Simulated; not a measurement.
**SnO₂: geometry relaxation (part 3 of 3)**

Continued. System: SnO₂ (slab, 24 atoms in the cell). Method: DFT PBEsol, scalar-relativistic, plane waves, PAW, no spin polarisation; cutoff 420 eV, 8×4×1 k-mesh, Gaussian smearing of 0.05 eV. The structure derives from an entry of the Crystallography Open Database. It belongs to a series of runs on one base structure; here: (1 1 0) slab, atoms relaxed.

Geometry of the input (Å; fractional positions):
```
3.2121  0.0000  0.0000
0.0000  6.7443  0.0000
0.0000  0.0000  27.7296
O  0.0000  0.0000  0.2705
Sn 0.0000  0.5000  0.3176
Sn 0.5000  0.0000  0.3176
O  0.5000  0.3063  0.3176
O  0.5000  0.6937  0.3176
O  0.0000  0.0000  0.3647
O  0.0000  0.5000  0.3921
Sn 0.0000  0.0000  0.4392
Sn 0.5000  0.5000  0.4392
O  0.5000  0.8063  0.4392
O  0.5000  0.1937  0.4392
O  0.0000  0.5000  0.4863
O  0.0000  0.0000  0.5137
Sn 0.0000  0.5000  0.5608
Sn 0.5000  0.0000  0.5608
O  0.5000  0.3063  0.5608
O  0.5000  0.6937  0.5608
O  0.0000  0.0000  0.6079
O  0.0000  0.5000  0.6353
Sn 0.0000  0.0000  0.6824
Sn 0.5000  0.5000  0.6824
O  0.5000  0.8063  0.6824
O  0.5000  0.1937  0.6824
O  0.0000  0.5000  0.7295
```

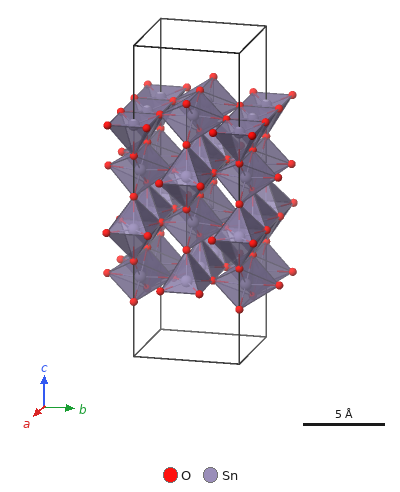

Figure 1. The geometry at step 4 of the log (polyhedral view of the 2 × 1 repeat of the cell, with the vacuum cut short, seen slightly off an axis; polyhedra are completed across the faces of the cell).

Log, continued
```
  k-point 2: bands = ["-20.9000", "-20.9000", "-20.4388", "-20.4388", "-20.1735", "-20.1735", "-20.1501", "-20.1501", "-20.1407", "-20.1407", "-20.1149", "-20.1149", "-20.0322", "-20.0321", "-19.7604", "-19.7604", "-19.7445", "-19.7445", "-19.5896", "-19.5896", "-19.5710", "-19.5710", "-19.5090", "-19.5090", "-19.5009", "-19.5009", "-19.4888", "-19.4888", "-19.3349", "-19.3349", "-19.2801", "-19.2801", "-18.9088", "-18.9088", "-18.8549", "-18.8549", "-18.8075", "-18.8075", "-18.6998", "-18.6998", "-18.0427", "-18.0427", "-17.6562", "-17.6562", "-17.1899", "-17.1899", "-16.7974", "-16.7974", "-16.2570", "-16.2570", "-15.5415", "-15.5415", "-15.1908", "-15.1908", "-14.7411", "-14.7411", "-6.8625", "-6.8625", "-6.2459", "-6.2459", "-5.4046", "-5.4046", "-4.5952", "-4.5952", "-3.4001", "-3.4001", "-3.2210", "-3.2210", "-2.8522", "-2.8522", "-2.6735", "-2.6735", "-2.4313", "-2.4313", "-2.2716", "-2.2716", "-2.0422", "-2.0422", "-1.8408", "-1.8408", "-1.7442", "-1.7442", "-1.4500", "-1.4500", "-1.2303", "-1.2303", "-1.0761", "-1.0761", "-0.8966", "-0.8966", "-0.7911", "-0.7911", "-0.7573", "-0.7573", "-0.3225", "-0.3225", "-0.1882", "-0.1882", "0.1892", "0.1892", "0.2595", "0.2595", "0.4771", "0.4771", "2.7295", "2.7295", "3.8357", "3.8357", "4.5942", "4.5942", "5.3143", "5.3143", "6.6541", "6.6541", "6.7658", "6.7658", "7.1933", "7.1933", "7.6329", "7.6329", "7.7524", "7.7524", "9.0424", "9.0424", "9.2937", "9.2937", "9.8729", "9.8729"]
  k-point 14: bands = ["-20.9178", "-20.9178", "-20.7185", "-20.7185", "-20.4817", "-20.4817", "-20.2877", "-20.2877", "-20.1859", "-20.1859", "-20.0908", "-20.0908", "-19.9237", "-19.9237", "-19.7988", "-19.7988", "-19.6841", "-19.6841", "-19.6096", "-19.6096", "-19.5560", "-19.5560", "-19.5172", "-19.5172", "-19.4566", "-19.4566", "-19.3837", "-19.3837", "-19.3149", "-19.3149", "-19.2884", "-19.2884", "-19.0833", "-19.0833", "-18.7983", "-18.7983", "-18.7895", "-18.7895", "-18.6144", "-18.6144", "-17.2299", "-17.2299", "-17.0043", "-17.0043", "-16.8692", "-16.8692", "-15.8637", "-15.8637", "-15.2563", "-15.2562", "-15.1324", "-15.1324", "-14.9537", "-14.9537", "-13.7795", "-13.7795", "-7.2784", "-7.2784", "-6.6968", "-6.6968", "-6.6571", "-6.6571", "-5.8348", "-5.8348", "-5.1019", "-5.1019", "-4.8568", "-4.8568", "-4.6967", "-4.6967", "-4.3661", "-4.3661", "-4.1782", "-4.1782", "-3.5868", "-3.5868", "-3.0782", "-3.0782", "-2.7195", "-2.7195", "-1.6696", "-1.6696", "-1.5150", "-1.5150", "-1.0476", "-1.0476", "-1.0010", "-1.0010", "-0.8812", "-0.8812", "-0.7676", "-0.7676", "-0.6756", "-0.6756", "-0.5341", "-0.5341", "-0.4356", "-0.4356", "-0.3036", "-0.3036", "0.4453", "0.4453", "0.6393", "0.6393", "4.7922", "4.7922", "6.0483", "6.0483", "6.2314", "6.2314", "6.6916", "6.6916", "7.0844", "7.0844", "7.8464", "7.8464", "8.0957", "8.0957", "8.9969", "8.9969", "10.0442", "10.0442", "10.7886", "10.7886", "10.7899", "10.7899", "10.8921", "10.8922"]
--- Relaxed structure (7 steps of the walk, 7 accepted, 0 SCFs on fresh bases) ---
  F+E_penalty+E_count = -56569.19084594 eV   max|allowed force component| = 4.957e-3 eV/Å
  atoms:
    - { symbol: O, position: [-1.448018145054082e-32, 4.2533709825606494e-20, 0.2666730393497501] }
    - { symbol: Sn, position: [-5.825448296670822e-33, 0.5000000000000001, 0.3234039074002616] }
    - { symbol: Sn, position: [0.5, 4.2533709825606314e-20, 0.30899720694084243] }
    - { symbol: O, position: [0.5, 0.3146169799267537, 0.3124983136550915] }
    - { symbol: O, position: [0.5, 0.6853830200732466, 0.3124983136550915] }
    - { symbol: O, position: [-1.109998257425126e-32, 4.253370982560631e-20, 0.36134360843795116] }
    - { symbol: O, position: [-6.308869200264341e-33, 0.5000000000000001, 0.3953957114515312] }
    - { symbol: Sn, position: [-6.321985271292072e-33, 4.2533709825604996e-20, 0.43452428979257085] }
    - { symbol: Sn, position: [0.5, 0.5000000000000001, 0.4439547347228934] }
    - { symbol: O, position: [0.5, 0.8045048623766891, 0.43849411969847224] }
    - { symbol: O, position: [0.5, 0.19549513762331122, 0.43849411969847224] }
    - { symbol: O, position: [-2.7090932420373185e-33, 0.5000000000000001, 0.48978138182490316] }
    - { symbol: O, position: [1.086369811612371e-34, 4.2533709825604165e-20, 0.5102185891564504] }
    - { symbol: Sn, position: [3.180256864968016e-33, 0.5000000000000001, 0.5654756580063012] }
    - { symbol: Sn, position: [0.5, 4.253370982560348e-20, 0.5560452664018065] }
    - { symbol: O, position: [0.5, 0.30450489249141005, 0.5615058611123834] }
    - { symbol: O, position: [0.5, 0.6954951075085902, 0.5615058611123834] }
    - { symbol: O, position: [7.695347208487415e-33, 4.253370982560299e-20, 0.6046042745123993] }
    - { symbol: O, position: [1.0002838847151825e-32, 0.5000000000000001, 0.638656337045539] }
    - { symbol: Sn, position: [1.0093714482129674e-32, 4.253370982560282e-20, 0.6765961160808294] }
    - { symbol: Sn, position: [0.5, 0.5000000000000001, 0.6910028509192191] }
    - { symbol: O, position: [0.5, 0.8146169917965443, 0.6875016939435118] }
    - { symbol: O, position: [0.5, 0.1853830082034557, 0.6875016939435118] }
    - { symbol: O, position: [1.3341815785925658e-32, 0.5000000000000001, 0.7333270511378335] }
```

Trajectory as extended XYZ (Å, eV, eV/Å), 7 frames, from step=1 to step=7
```
24
Lattice="3.2121 0.0000 0.0000 0.0000 6.7443 0.0000 0.0000 0.0000 27.7296" Properties=species:S:1:pos:R:3:forces:R:3 step=1 energy=-56568.13565
O     0.0000    0.0000    7.5000    0.0000   0.0000   1.1030
Sn    0.0000    3.3722    8.8065    0.0000   0.0000   1.9158
Sn    1.6060    0.0000    8.8065    0.0000   0.0000  -2.4404
O     1.6060    2.0656    8.8065    0.0000   1.4587  -0.6558
O     1.6060    4.6787    8.8065    0.0000  -1.4587  -0.6558
O     0.0000    0.0000   10.1131    0.0000   0.0000   1.0705
O     0.0000    3.3722   10.8722    0.0000   0.0000  -0.4649
Sn    0.0000    0.0000   12.1787    0.0000   0.0000  -0.1914
Sn    1.6060    3.3722   12.1787    0.0000   0.0000   0.3313
O     1.6060    5.4378   12.1787    0.0000  -0.1774   0.0169
O     1.6060    1.3065   12.1787    0.0000   0.1774   0.0169
O     0.0000    3.3722   13.4852    0.0000   0.0000  -0.0778
O     0.0000    0.0000   14.2443    0.0000   0.0000   0.0778
Sn    0.0000    3.3722   15.5509    0.0000   0.0000   0.1913
Sn    1.6060    0.0000   15.5509    0.0000   0.0000  -0.3314
O     1.6060    2.0656   15.5509    0.0000  -0.1774  -0.0169
O     1.6060    4.6787   15.5509    0.0000   0.1774  -0.0169
O     0.0000    0.0000   16.8574    0.0000   0.0000   0.4650
O     0.0000    3.3722   17.6165    0.0000   0.0000  -1.0703
Sn    0.0000    0.0000   18.9230    0.0000   0.0000  -1.9159
Sn    1.6060    3.3722   18.9230    0.0000   0.0000   2.4403
O     1.6060    5.4378   18.9230    0.0000   1.4586   0.6558
O     1.6060    1.3065   18.9230    0.0000  -1.4586   0.6558
O     0.0000    3.3722   20.2296    0.0000   0.0000  -1.1032
24
Lattice="3.2121 0.0000 0.0000 0.0000 6.7443 0.0000 0.0000 0.0000 27.7296" Properties=species:S:1:pos:R:3:forces:R:3 step=2 energy=-56569.05378
O     0.0000    0.0000    7.4136    0.0000   0.0000   0.5625
Sn    0.0000    3.3722    8.9231    0.0000   0.0000   0.4079
Sn    1.6060    0.0000    8.6418    0.0000   0.0000  -1.0953
O     1.6060    2.1126    8.6777    0.0000   0.2820  -0.0314
O     1.6060    4.6317    8.6777    0.0000  -0.2820  -0.0314
O     0.0000    0.0000   10.0327    0.0000   0.0000   0.7591
O     0.0000    3.3722   10.9527    0.0000   0.0000  -0.5806
Sn    0.0000    0.0000   12.1071    0.0000   0.0000  -0.5927
Sn    1.6060    3.3722   12.2561    0.0000   0.0000   0.5245
O     1.6060    5.4322   12.1604    0.0000  -0.1474   0.0168
O     1.6060    1.3122   12.1604    0.0000   0.1474   0.0168
O     0.0000    3.3722   13.5565    0.0000   0.0000  -0.2788
O     0.0000    0.0000   14.1731    0.0000   0.0000   0.2788
Sn    0.0000    3.3722   15.6225    0.0000   0.0000   0.5926
Sn    1.6060    0.0000   15.4734    0.0000   0.0000  -0.5245
O     1.6060    2.0600   15.5692    0.0000  -0.1474  -0.0168
O     1.6060    4.6844   15.5692    0.0000   0.1474  -0.0168
O     0.0000    0.0000   16.7768    0.0000   0.0000   0.5806
O     0.0000    3.3722   17.6968    0.0000   0.0000  -0.7591
Sn    0.0000    0.0000   18.8065    0.0000   0.0000  -0.4079
Sn    1.6060    3.3722   19.0878    0.0000   0.0000   1.0952
O     1.6060    5.4848   19.0519    0.0000   0.2820   0.0314
O     1.6060    1.2595   19.0519    0.0000  -0.2820   0.0314
O     0.0000    3.3722   20.3160    0.0000   0.0000  -0.5625
24
Lattice="3.2121 0.0000 0.0000 0.0000 6.7443 0.0000 0.0000 0.0000 27.7296" Properties=species:S:1:pos:R:3:forces:R:3 step=3 energy=-56569.18203
O     0.0000    0.0000    7.4071    0.0000   0.0000  -0.1016
Sn    0.0000    3.3722    8.9551    0.0000   0.0000   0.0855
Sn    1.6060    0.0000    8.5755    0.0000   0.0000   0.0970
O     1.6060    2.1274    8.6562    0.0000  -0.1378  -0.0031
O     1.6060    4.6170    8.6562    0.0000   0.1378  -0.0031
O     0.0000    0.0000   10.0254    0.0000   0.0000   0.0770
O     0.0000    3.3722   10.9579    0.0000   0.0000  -0.0826
Sn    0.0000    0.0000   12.0643    0.0000   0.0000  -0.2578
Sn    1.6060    3.3722   12.2961    0.0000   0.0000   0.1288
O     1.6060    5.4239   12.1502    0.0000   0.0098   0.0479
O     1.6060    1.3204   12.1502    0.0000  -0.0098   0.0479
O     0.0000    3.3722   13.5814    0.0000   0.0000  -0.1836
O     0.0000    0.0000   14.1482    0.0000   0.0000   0.1835
Sn    0.0000    3.3722   15.6653    0.0000   0.0000   0.2579
Sn    1.6060    0.0000   15.4335    0.0000   0.0000  -0.1288
O     1.6060    2.0517   15.5794    0.0000   0.0098  -0.0480
O     1.6060    4.6926   15.5794    0.0000  -0.0098  -0.0480
O     0.0000    0.0000   16.7717    0.0000   0.0000   0.0825
O     0.0000    3.3722   17.7042    0.0000   0.0000  -0.0774
Sn    0.0000    0.0000   18.7745    0.0000   0.0000  -0.0854
Sn    1.6060    3.3722   19.1541    0.0000   0.0000  -0.0969
O     1.6060    5.4995   19.0734    0.0000  -0.1377   0.0030
O     1.6060    1.2448   19.0734    0.0000   0.1377   0.0030
O     0.0000    3.3722   20.3225    0.0000   0.0000   0.1018
24
Lattice="3.2121 0.0000 0.0000 0.0000 6.7443 0.0000 0.0000 0.0000 27.7296" Properties=species:S:1:pos:R:3:forces:R:3 step=4 energy=-56569.19004
O     0.0000    0.0000    7.3992    0.0000   0.0000  -0.0211
Sn    0.0000    3.3722    8.9703    0.0000   0.0000  -0.0373
Sn    1.6060    0.0000    8.5713    0.0000   0.0000   0.0203
O     1.6060    2.1223    8.6636    0.0000   0.0005   0.0185
O     1.6060    4.6221    8.6636    0.0000  -0.0005   0.0185
O     0.0000    0.0000   10.0237    0.0000   0.0000  -0.0065
O     0.0000    3.3722   10.9665    0.0000   0.0000  -0.0414
Sn    0.0000    0.0000   12.0533    0.0000   0.0000  -0.0416
Sn    1.6060    3.3722   12.3088    0.0000   0.0000   0.0762
O     1.6060    5.4243   12.1595    0.0000   0.0242  -0.0008
O     1.6060    1.3200   12.1595    0.0000  -0.0242  -0.0008
O     0.0000    3.3722   13.5833    0.0000   0.0000  -0.0592
O     0.0000    0.0000   14.1463    0.0000   0.0000   0.0592
Sn    0.0000    3.3722   15.6763    0.0000   0.0000   0.0416
Sn    1.6060    0.0000   15.4208    0.0000   0.0000  -0.0762
O     1.6060    2.0521   15.5701    0.0000   0.0242   0.0008
O     1.6060    4.6922   15.5701    0.0000  -0.0242   0.0008
O     0.0000    0.0000   16.7631    0.0000   0.0000   0.0414
O     0.0000    3.3722   17.7059    0.0000   0.0000   0.0067
Sn    0.0000    0.0000   18.7593    0.0000   0.0000   0.0372
Sn    1.6060    3.3722   19.1583    0.0000   0.0000  -0.0204
O     1.6060    5.4945   19.0660    0.0000   0.0004  -0.0185
O     1.6060    1.2499   19.0660    0.0000  -0.0004  -0.0185
O     0.0000    3.3722   20.3304    0.0000   0.0000   0.0210
24
Lattice="3.2121 0.0000 0.0000 0.0000 6.7443 0.0000 0.0000 0.0000 27.7296" Properties=species:S:1:pos:R:3:forces:R:3 step=5 energy=-56569.19029
O     0.0000    0.0000    7.3906    0.0000   0.0000   0.0165
Sn    0.0000    3.3722    8.9653    0.0000   0.0000  -0.0002
Sn    1.6060    0.0000    8.5651    0.0000   0.0000  -0.0147
O     1.6060    2.1214    8.6631    0.0000   0.0069  -0.0030
O     1.6060    4.6229    8.6631    0.0000  -0.0069  -0.0030
O     0.0000    0.0000   10.0171    0.0000   0.0000   0.0008
O     0.0000    3.3722   10.9604    0.0000   0.0000   0.0713
Sn    0.0000    0.0000   12.0461    0.0000   0.0000   0.0205
Sn    1.6060    3.3722   12.3128    0.0000   0.0000  -0.0809
O     1.6060    5.4268   12.1594    0.0000  -0.0162   0.0000
O     1.6060    1.3175   12.1594    0.0000   0.0162   0.0000
O     0.0000    3.3722   13.5808    0.0000   0.0000   0.0336
O     0.0000    0.0000   14.1488    0.0000   0.0000  -0.0336
Sn    0.0000    3.3722   15.6835    0.0000   0.0000  -0.0204
Sn    1.6060    0.0000   15.4168    0.0000   0.0000   0.0809
O     1.6060    2.0547   15.5701    0.0000  -0.0162   0.0000
O     1.6060    4.6897   15.5701    0.0000   0.0162   0.0000
O     0.0000    0.0000   16.7691    0.0000   0.0000  -0.0714
O     0.0000    3.3722   17.7125    0.0000   0.0000  -0.0012
Sn    0.0000    0.0000   18.7643    0.0000   0.0000   0.0003
Sn    1.6060    3.3722   19.1644    0.0000   0.0000   0.0150
O     1.6060    5.4936   19.0665    0.0000   0.0069   0.0029
O     1.6060    1.2508   19.0665    0.0000  -0.0069   0.0029
O     0.0000    3.3722   20.3390    0.0000   0.0000  -0.0164
24
Lattice="3.2121 0.0000 0.0000 0.0000 6.7443 0.0000 0.0000 0.0000 27.7296" Properties=species:S:1:pos:R:3:forces:R:3 step=6 energy=-56569.19085
O     0.0000    0.0000    7.3947    0.0000   0.0000  -0.0010
Sn    0.0000    3.3722    8.9679    0.0000   0.0000   0.0022
Sn    1.6060    0.0000    8.5684    0.0000   0.0000   0.0007
O     1.6060    2.1219    8.6654    0.0000  -0.0015  -0.0005
O     1.6060    4.6225    8.6654    0.0000   0.0015  -0.0005
O     0.0000    0.0000   10.0199    0.0000   0.0000  -0.0025
O     0.0000    3.3722   10.9642    0.0000   0.0000  -0.0040
Sn    0.0000    0.0000   12.0492    0.0000   0.0000   0.0049
Sn    1.6060    3.3722   12.3107    0.0000   0.0000   0.0016
O     1.6060    5.4259   12.1593    0.0000   0.0016  -0.0010
O     1.6060    1.3185   12.1593    0.0000  -0.0016  -0.0010
O     0.0000    3.3722   13.5814    0.0000   0.0000   0.0045
O     0.0000    0.0000   14.1481    0.0000   0.0000  -0.0045
Sn    0.0000    3.3722   15.6804    0.0000   0.0000  -0.0049
Sn    1.6060    0.0000   15.4189    0.0000   0.0000  -0.0016
O     1.6060    2.0537   15.5703    0.0000   0.0016   0.0010
O     1.6060    4.6907   15.5703    0.0000  -0.0016   0.0010
O     0.0000    0.0000   16.7654    0.0000   0.0000   0.0040
O     0.0000    3.3722   17.7097    0.0000   0.0000   0.0026
Sn    0.0000    0.0000   18.7617    0.0000   0.0000  -0.0022
Sn    1.6060    3.3722   19.1612    0.0000   0.0000  -0.0008
O     1.6060    5.4941   19.0641    0.0000  -0.0016   0.0005
O     1.6060    1.2503   19.0641    0.0000   0.0016   0.0005
O     0.0000    3.3722   20.3349    0.0000   0.0000   0.0010
24
Lattice="3.2121 0.0000 0.0000 0.0000 6.7443 0.0000 0.0000 0.0000 27.7296" Properties=species:S:1:pos:R:3:forces:R:3 step=7 energy=-56569.19085
O     0.0000    0.0000    7.3947    0.0000   0.0000  -0.0010
Sn    0.0000    3.3722    8.9679    0.0000   0.0000   0.0023
Sn    1.6060    0.0000    8.5684    0.0000   0.0000   0.0008
O     1.6060    2.1219    8.6654    0.0000  -0.0015  -0.0005
O     1.6060    4.6225    8.6654    0.0000   0.0015  -0.0005
O     0.0000    0.0000   10.0199    0.0000   0.0000  -0.0025
O     0.0000    3.3722   10.9642    0.0000   0.0000  -0.0040
Sn    0.0000    0.0000   12.0492    0.0000   0.0000   0.0050
Sn    1.6060    3.3722   12.3107    0.0000   0.0000   0.0017
O     1.6060    5.4259   12.1593    0.0000   0.0016  -0.0010
O     1.6060    1.3185   12.1593    0.0000  -0.0016  -0.0010
O     0.0000    3.3722   13.5814    0.0000   0.0000   0.0045
O     0.0000    0.0000   14.1481    0.0000   0.0000  -0.0045
Sn    0.0000    3.3722   15.6804    0.0000   0.0000  -0.0049
Sn    1.6060    0.0000   15.4189    0.0000   0.0000  -0.0017
O     1.6060    2.0537   15.5703    0.0000   0.0016   0.0010
O     1.6060    4.6907   15.5703    0.0000  -0.0016   0.0010
O     0.0000    0.0000   16.7654    0.0000   0.0000   0.0040
O     0.0000    3.3722   17.7097    0.0000   0.0000   0.0026
Sn    0.0000    0.0000   18.7617    0.0000   0.0000  -0.0023
Sn    1.6060    3.3722   19.1612    0.0000   0.0000  -0.0008
O     1.6060    5.4941   19.0641    0.0000  -0.0015   0.0005
O     1.6060    1.2503   19.0641    0.0000   0.0015   0.0005
O     0.0000    3.3722   20.3349    0.0000   0.0000   0.0010
```

Summary

| quantity | value |
| --- | --- |
| outcome | converged |
| electrons treated | 208 |
| free energy | −56569.1908 eV |
| vacuum level above the Fermi level, top face | 7.11 eV |
| vacuum level above the Fermi level, bottom face | 7.11 eV |
| Fermi energy | 1.181 eV |
| gap on the k-point mesh | 0.87 eV |
| final volume | 600.71 Å³ |
| vacuum level above the Fermi level (upper face) | 7.11 eV |
| largest force (length of the vector) at the end | 0.005 eV/Å |
| hardware | 2 threads of Intel Xeon (Granite Rapids), 32 GiB of memory available, shared host |
| wall time | 4.7 min (CPU time 9.3 min) |
| peak memory | 1.7 GiB |

Remarks

The program warns: the exchange-correlation potential is rough where the density is thin.
